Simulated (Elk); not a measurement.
# HfS2: band-structure calculation (part 2 of 2)

HfS2 (P-3m1, 3 atoms in the cell); DFT, PBE, all-electron APW+lo, speed of light scaled, Dirac cores, scalar-relativistic bands, no spin polarisation (Elk 11.2.3 (patched build)); R·Gmax 7.5, 10×10×5 k-mesh. The structure derives from a Materials Project entry. It belongs to a series of runs on one base structure; here: speed of light scaled by 1.15.

Geometry of the input (Å; fractional positions):
```
3.6397  0.0000  0.0000
-1.8198  3.1520  0.0000
0.0000  0.0000  6.0556
Hf 0.0000  0.0000  0.0000
S  0.6667  0.3333  0.7640
S  0.3333  0.6667  0.2360
```

**INFO.OUT, continued**
```
Energies :
 Fermi                       :     0.80256874928321E-01
 sum of occupied eigenvalues :     -9527.7440773004
 electron kinetic            :      16933.201299458
 core electron kinetic       :      16367.673605370
 Coulomb                     :     -32263.295651649
 Coulomb potential           :     -25998.514198282
 nuclear-nuclear             :     -1056.3680625639
 electron-nuclear            :     -36431.609511555
 Hartree                     :      5224.6819224701
 Madelung                    :     -19264.038552508
 xc potential                :     -462.43117847711
 exchange                    :     -350.92269857847
 correlation                 :     -5.5904264127987
 electron entropic           :    -0.11076070347005E-10
 total energy                :     -15686.607477182

Charges :
 core                        :    66.00000000
 valence                     :    38.00000000
 interstitial                :    6.290190580
 muffin-tins (core leakage)
  species : 1 (Hf)
   atom 1                    :    69.39463154     (  0.1243256818E-05)
  species : 2 (S)
   atom 1                    :    14.15758894     (  0.2644557187E-03)
   atom 2                    :    14.15758894     (  0.2644557187E-03)
 total in muffin-tins        :    97.70980942
 total calculated charge     :    103.9984248
 total charge                :    104.0000000
 error                       :   0.1575244148E-02

RMS change in Kohn-Sham potential (target) :   0.4222103320     (  0.1000000000E-05)
Absolute change in total energy (target)   :   0.4725258417     (  0.1000000000E-04)

[... loops left out ...]

┌──────────────────┐
│ Loop number : 17 │
└──────────────────┘

Energies :
 Fermi                       :     0.19626848290293
 sum of occupied eigenvalues :     -9519.9153830797
 electron kinetic            :      16936.190863882
 core electron kinetic       :      16367.203491019
 Coulomb                     :     -32264.982824022
 Coulomb potential           :     -25990.287453832
 nuclear-nuclear             :     -1056.3680625639
 electron-nuclear            :     -36443.189023919
 Hartree                     :      5234.5742624610
 Madelung                    :     -19269.839097106
 xc potential                :     -465.81879312915
 exchange                    :     -350.97548008084
 correlation                 :     -5.5974750922248
 electron entropic           :    -0.59456815359364E-07
 total energy                :     -15685.364915373

Charges :
 core                        :    66.00000000
 valence                     :    38.00000000
 interstitial                :    6.351318837
 muffin-tins (core leakage)
  species : 1 (Hf)
   atom 1                    :    69.73748817     (  0.1143565349E-05)
  species : 2 (S)
   atom 1                    :    13.95559649     (  0.2673060654E-03)
   atom 2                    :    13.95559649     (  0.2673060654E-03)
 total in muffin-tins        :    97.64868116
 total calculated charge     :    103.9985516
 total charge                :    104.0000000
 error                       :   0.1448363294E-02

RMS change in Kohn-Sham potential (target) :   0.8072091350E-07 (  0.1000000000E-05)
Absolute change in total energy (target)   :   0.8686438377E-06 (  0.1000000000E-04)

Convergence targets achieved

┌──────────────────┐
│ Loop number : 18 │
└──────────────────┘

Energies :
 Fermi                       :     0.19626847142830
 sum of occupied eigenvalues :     -9519.9153842001
 electron kinetic            :      16936.190862116
 core electron kinetic       :      16367.203490104
 Coulomb                     :     -32264.982823250
 Coulomb potential           :     -25990.287457261
 nuclear-nuclear             :     -1056.3680625639
 electron-nuclear            :     -36443.189018961
 Hartree                     :      5234.5742582754
 Madelung                    :     -19269.839094619
 xc potential                :     -465.81878905468
 exchange                    :     -350.97548008923
 correlation                 :     -5.5974750888347
 electron entropic           :    -0.59456765322083E-07
 total energy                :     -15685.364916371

Charges :
 core                        :    66.00000000
 valence                     :    38.00000000
 interstitial                :    6.351318769
 muffin-tins (core leakage)
  species : 1 (Hf)
   atom 1                    :    69.73748810     (  0.1143564134E-05)
  species : 2 (S)
   atom 1                    :    13.95559657     (  0.2673060562E-03)
   atom 2                    :    13.95559657     (  0.2673060562E-03)
 total in muffin-tins        :    97.64868123
 total calculated charge     :    103.9985516
 total charge                :    104.0000000
 error                       :   0.1448363293E-02

┌──────────────────────────────┐
│ Self-consistent loop stopped │
└──────────────────────────────┘

Warning : core states of species 2 leak from the muffin-tin :   0.2673060562E-03

Wrote STATE.OUT
```

**File EVALCORE.OUT**
```
Species :    1 (Hf), atom :    1
 n =  1, l =  0, k =  1 :   -2345.360905
 n =  2, l =  0, k =  1 :   -395.7569794
 n =  2, l =  1, k =  1 :   -378.1826144
 n =  2, l =  1, k =  2 :   -346.6352422
 n =  3, l =  0, k =  1 :   -89.70115317
 n =  3, l =  1, k =  1 :   -81.83428550
 n =  3, l =  1, k =  2 :   -75.09517712
 n =  3, l =  2, k =  2 :   -61.43256728
 n =  3, l =  2, k =  3 :   -59.88863523
 n =  4, l =  0, k =  1 :   -17.62970009
 n =  4, l =  1, k =  1 :   -14.40082661
 n =  4, l =  1, k =  2 :   -12.86677633
 n =  4, l =  2, k =  2 :   -7.419341157
 n =  4, l =  2, k =  3 :   -7.123438244

Species :    2 (S), atom :    1
 n =  1, l =  0, k =  1 :   -87.88266826
 n =  2, l =  0, k =  1 :   -7.323356381
 n =  2, l =  1, k =  1 :   -5.328554550
 n =  2, l =  1, k =  2 :   -5.293565784

Species :    2 (S), atom :    2
 n =  1, l =  0, k =  1 :   -87.88266826
 n =  2, l =  0, k =  1 :   -7.323356381
 n =  2, l =  1, k =  1 :   -5.328554550
 n =  2, l =  1, k =  2 :   -5.293565784
```

**File EFG.OUT**
```
(electric field gradient tensor is in Cartesian coordinates)


Species :    1 (Hf), atom :    1

 EFG tensor :
 -0.9900906161E-01  0.3890387386E-12 -0.3765764807E-12
  0.3890387386E-12 -0.9900906161E-01  0.2584753500E-12
 -0.3765764807E-12  0.2584753500E-12  0.1980181232
 trace :  -0.8604228441E-15
 eigenvalues :
 -0.9900906161E-01 -0.9900906161E-01  0.1980181232


Species :    2 (S), atom :    1

 EFG tensor :
 -0.1974981927E-01  0.2309274516E-12 -0.2266213892E-12
  0.2309274516E-12 -0.1974981927E-01  0.2072421766E-12
 -0.2266213892E-12  0.2072421766E-12  0.3949963854E-01
 trace :   0.6938893904E-17
 eigenvalues :
 -0.1974981927E-01 -0.1974981927E-01  0.3949963854E-01


Species :    2 (S), atom :    2

 EFG tensor :
 -0.1974981927E-01  0.2309728182E-12 -0.2266826421E-12
  0.2309728182E-12 -0.1974981927E-01  0.2072399180E-12
 -0.2266826421E-12  0.2072399180E-12  0.3949963854E-01
 trace :   0.3469446952E-16
 eigenvalues :
 -0.1974981927E-01 -0.1974981927E-01  0.3949963854E-01
```

**File LINENGY.OUT**
```
Species : 1 (Hf), atom : 1
 APW functions :
  l = 0, energy derivative = 0 :   0.1500000000
  l = 1, energy derivative = 0 :   0.1500000000
  l = 2, energy derivative = 0 :   0.1500000000
  l = 3, energy derivative = 0 :   0.1500000000
  l = 4, energy derivative = 0 :   0.1500000000
  l = 5, energy derivative = 0 :   0.1500000000
  l = 6, energy derivative = 0 :   0.1500000000
  l = 7, energy derivative = 0 :   0.1500000000
  l = 8, energy derivative = 0 :   0.1500000000
 local-orbital functions :
  l.o. = 1, l = 0, energy derivative = 0 :   0.1500000000
  l.o. = 1, l = 0, energy derivative = 1 :   0.1500000000
  l.o. = 2, l = 1, energy derivative = 0 :   0.1500000000
  l.o. = 2, l = 1, energy derivative = 1 :   0.1500000000
  l.o. = 3, l = 2, energy derivative = 0 :   0.1500000000
  l.o. = 3, l = 2, energy derivative = 1 :   0.1500000000
  l.o. = 4, l = 3, energy derivative = 0 :   0.1500000000
  l.o. = 4, l = 3, energy derivative = 1 :   0.1500000000
  l.o. = 5, l = 3, energy derivative = 0 :   0.1500000000
  l.o. = 5, l = 3, energy derivative = 0 :  -0.3106182577
  l.o. = 6, l = 0, energy derivative = 0 :   0.1500000000
  l.o. = 6, l = 0, energy derivative = 0 :   -1.972736804
  l.o. = 7, l = 1, energy derivative = 0 :   0.1500000000
  l.o. = 7, l = 1, energy derivative = 0 :  -0.9151483770
  l.o. = 8, l = 3, energy derivative = 0 :   0.1500000000
  l.o. = 8, l = 3, energy derivative = 1 :   0.1500000000
  l.o. = 8, l = 3, energy derivative = 2 :   0.1500000000

Species : 2 (S), atom : 1
 APW functions :
  l = 0, energy derivative = 0 :   0.1500000000
  l = 1, energy derivative = 0 :   0.1500000000
  l = 2, energy derivative = 0 :   0.1500000000
  l = 3, energy derivative = 0 :   0.1500000000
  l = 4, energy derivative = 0 :   0.1500000000
  l = 5, energy derivative = 0 :   0.1500000000
  l = 6, energy derivative = 0 :   0.1500000000
  l = 7, energy derivative = 0 :   0.1500000000
  l = 8, energy derivative = 0 :   0.1500000000
 local-orbital functions :
  l.o. = 1, l = 0, energy derivative = 0 :   0.1500000000
  l.o. = 1, l = 0, energy derivative = 1 :   0.1500000000
  l.o. = 2, l = 1, energy derivative = 0 :   0.1500000000
  l.o. = 2, l = 1, energy derivative = 1 :   0.1500000000
  l.o. = 3, l = 0, energy derivative = 0 :   0.1500000000
  l.o. = 3, l = 0, energy derivative = 0 :   0.8541158702E-01
  l.o. = 4, l = 2, energy derivative = 0 :   0.3000000000
  l.o. = 4, l = 2, energy derivative = 1 :   0.3000000000
  l.o. = 5, l = 2, energy derivative = 0 :   0.3000000000
  l.o. = 5, l = 2, energy derivative = 1 :   0.3000000000
  l.o. = 5, l = 2, energy derivative = 2 :   0.3000000000

Species : 2 (S), atom : 2
 APW functions :
  l = 0, energy derivative = 0 :   0.1500000000
  l = 1, energy derivative = 0 :   0.1500000000
  l = 2, energy derivative = 0 :   0.1500000000
  l = 3, energy derivative = 0 :   0.1500000000
  l = 4, energy derivative = 0 :   0.1500000000
  l = 5, energy derivative = 0 :   0.1500000000
  l = 6, energy derivative = 0 :   0.1500000000
  l = 7, energy derivative = 0 :   0.1500000000
  l = 8, energy derivative = 0 :   0.1500000000
 local-orbital functions :
  l.o. = 1, l = 0, energy derivative = 0 :   0.1500000000
  l.o. = 1, l = 0, energy derivative = 1 :   0.1500000000
  l.o. = 2, l = 1, energy derivative = 0 :   0.1500000000
  l.o. = 2, l = 1, energy derivative = 1 :   0.1500000000
  l.o. = 3, l = 0, energy derivative = 0 :   0.1500000000
  l.o. = 3, l = 0, energy derivative = 0 :   0.8541158702E-01
  l.o. = 4, l = 2, energy derivative = 0 :   0.3000000000
  l.o. = 4, l = 2, energy derivative = 1 :   0.3000000000
  l.o. = 5, l = 2, energy derivative = 0 :   0.3000000000
  l.o. = 5, l = 2, energy derivative = 1 :   0.3000000000
  l.o. = 5, l = 2, energy derivative = 2 :   0.3000000000
```

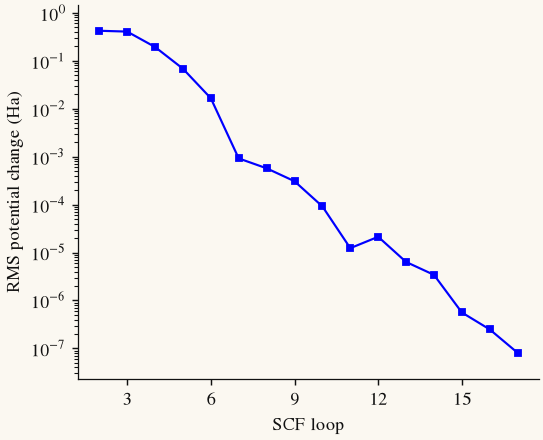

*Convergence of the self-consistent field: RMS potential change against the SCF loop.*

The residual falls almost steadily, with no more than small rises.

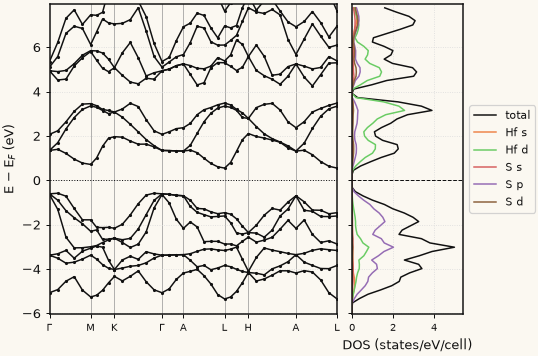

*Band structure along Γ–M–K–Γ–A–L–H–A–L and density of states (resolved by atom and angular momentum inside the muffin-tin spheres), with energies from the Fermi level.*

Timing: the Elk run behind this (3 atoms in its input) took 63 s of wall time on one thread of Arm Neoverse V2. Launch command: `OMP_NUM_THREADS=1 elk`. The host was shared with other jobs, which can slow a run.
